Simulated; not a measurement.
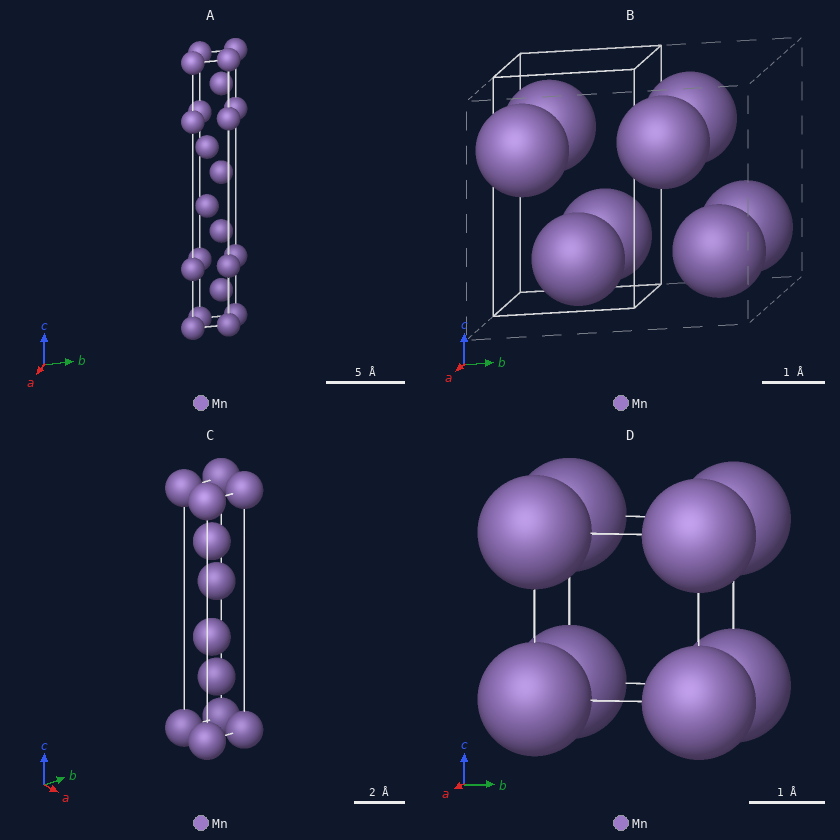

Four structures of Mn, each relaxed to rest (conventional cells in solid outline, small ones repeated, each panel with its own scale). Method: DFT PBEsol, scalar-relativistic, plane waves, PAW, without spin polarisation (spin-restricted runs, not always the ground states).

Give the type and space group of each panel.

A: 9 atoms a cell on a primitive hexagonal lattice, P3m1; B: hexagonal close-packed (Mg type), P6_3/mmc; C: 5 atoms a cell on a primitive hexagonal lattice, P-3m1; D: simple cubic (α-Po type), Pm-3m.

Which of these is lowest in energy, and how far above it do the others lie?

B, then A (+8 meV/atom), C (+17 meV/atom) and D (+949 meV/atom), energies at zero smearing.

Collect the results in a table.

| panel | structure | E − E(lowest) (meV/atom) | volume (Å³/atom) | gap (eV) |
| --- | --- | --- | --- | --- |
| B | P6_3/mmc | 0 | 10.3 | metal |
| A | P3m1 | 8 | 10.3 | metal |
| C | P-3m1 | 17 | 10.3 | metal |
| D | Pm-3m | 949 | 11.4 | metal |

Some of these may be structure types tried for this composition rather than known phases, and the most stable form need not be among them. Gaps are taken on the k-mesh, the band path or extra points of each run.

Time and hardware: 4 timed runs behind this (PBEsol cell relaxation) needed 12 s to 6.9 min of wall time each, on 1 to 2 threads of Arm Neoverse V2 (where recorded). Launch command of the longest: `dft run input.yaml --threads 2 --pin off --max-ram 4096MiB --backend cpu --events-out ev --progress --plain --runs-dir out`. Some hosts were shared, and the program was a development build.
